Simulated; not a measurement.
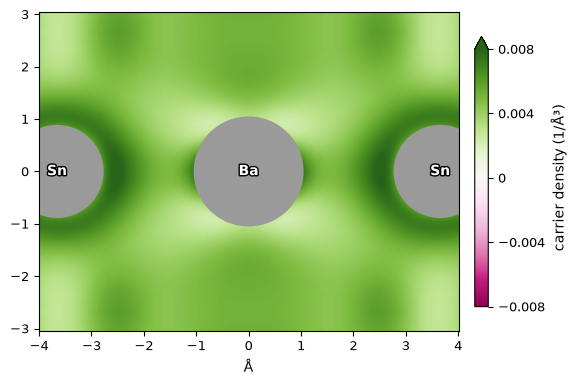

BaSn₅. Where the hole sits when 0.2 electron is taken from the 6-atom cell of the calculation (uniform compensating background, atoms fixed); the change of density for each carrier, counted positive where the carrier is: a map on the (11̄0) plane of the conventional cell, with grey discs over the atomic cores. Cores are masked to 1.0 Å (Ba) and 0.9 Å (Sn).

Space group P6/mmm. The cell comes from a database of computed structures, not from a measurement.

Level of theory: DFT PBEsol, scalar-relativistic, plane waves, PAW.

Core electrons are frozen (PAW), so the fields are smoothed inside the atomic spheres.

> Describe the change of density.

The hole is spread through the whole cell, and no element is preferred much beyond its share of the volume; the electrons' screening of the uniform background evens it out.
Over the whole cell, outside the cores, it is densest 1.3 Å from a tin nucleus.
The counter-flow of charge adds up to under 0.1 e for each carrier.
These are shares of the net change, screening included; the states that take the carrier can be more concentrated.

Run times: 43 s (hole) and 52 s (base cell), on 2 threads of Arm Neoverse N1, with other jobs on the host.
